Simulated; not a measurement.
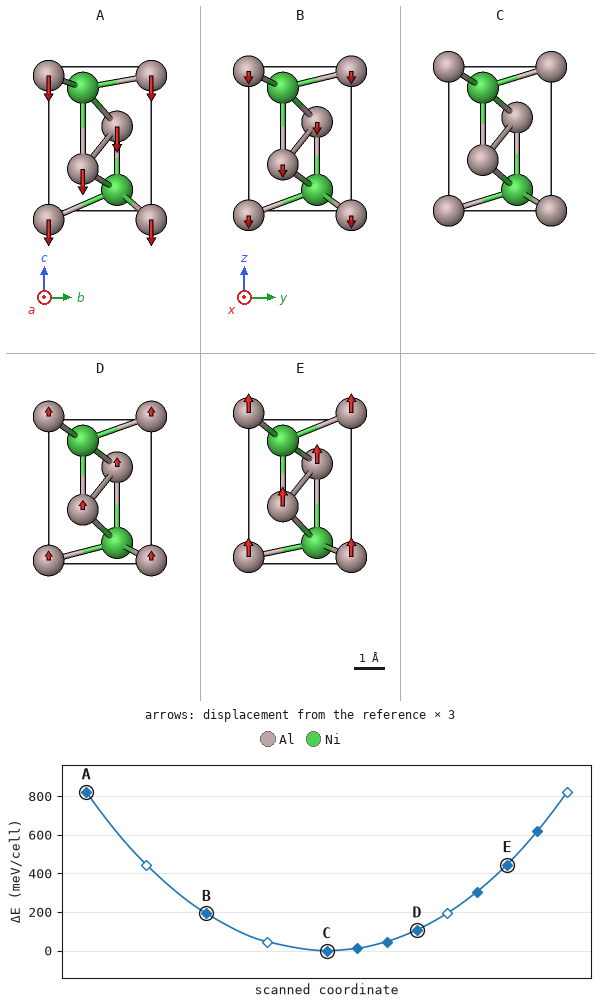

Frames of a one-coordinate scan of solid Al$_{3}$Ni$_{2}$ (P-3m1). Hollow markers are points alike by symmetry, not computed again. The picture is a ball-and-stick view of the cell of the calculation, repeated 2 × 1 × 1 with one cell outlined, seen along the a axis. Red arrows: displacements from the reference.

Computed with an electronic-structure code, DFT PBEsol, scalar-relativistic, plane waves, PAW. Set-up: plane-wave cutoff 420 eV; k-point mesh 12 × 12 × 10; occupations gaussian; smearing width 0.15 eV; no spin polarisation. Energies (free energies at the smearing named) are counted from the relaxed crystal.

Which coordinate changes from frame to frame?

Answer. The whole Al sublattice is shifted rigidly, along Cartesian [0 0 1], all else fixed. In the frames the displacement is −0.30 Å (A), −0.15 Å (B), 0.00 Å (C), 0.1125 Å (D), 0.225 Å (E). Of the computed points the lowest is at the displacement 0.00 Å, 0 meV/cell. At the ends of the scan the energy is 824 meV/cell (−0.30 Å) and 824 meV/cell (0.30 Å). The curvature at zero is about 17 eV/Å² per cell. The well is symmetric. At the highest point the shortest interatomic distance is 2.12 Å, against 2.42 Å in the reference. The distortion takes the space group from P-3m1 to P3m1.

Timing: 9 of the runs behind this (PBEsol single point; inputs of 5 atoms) took 22 to 36 s of wall time each (median 29 s), on one thread of Arm Neoverse V2. Launch command: `dft run input.yaml --threads 1 --pin off --max-ram 2560MiB --backend cpu --events-out ev --progress --plain --runs-dir out`. The hosts were shared, so the times are rough. The program was a development build.
